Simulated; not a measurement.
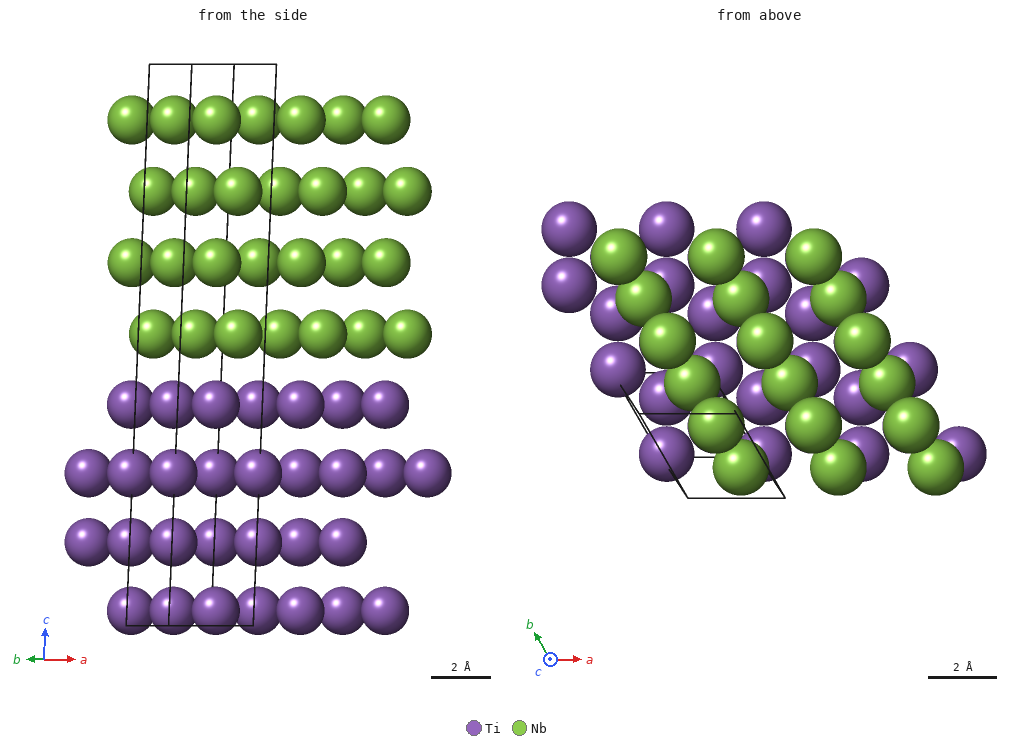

A spheres-only picture of a periodic stack of two materials, seen from the side and from above; the box is the simulation cell in a reduced setting, and 3×3 cells are drawn in the plane (a layer on the cell's face shows at both ends).

**Name the layers and the planes on which they meet.**

Ti (1 1 1) (Fm-3m, 4 atoms) and Nb (1 1 1) (Fm-3m, 4 atoms).

**Give the in-plane cell and the period of the stack.**

The in-plane vectors are 2.91 and 2.91 Å long, those of Ti, to which Nb is strained; the stack repeats after 19.3 Å.

The atoms and the stacking vector were relaxed with DFT PBE, scalar-relativistic, plane waves, PAW, the in-plane cell held. The two parents, named as they started, are listed structures, not always the stable forms, and thin layers can change their stacking on relaxation.

Timing: the PBE cell relaxation behind this (8 atoms in its input) needed 4.1 min of wall time on one thread of Intel Xeon Platinum 8488C (Sapphire Rapids), with a peak memory of 0.83 GiB. The host was shared, so the time is rough. The program was a development build.
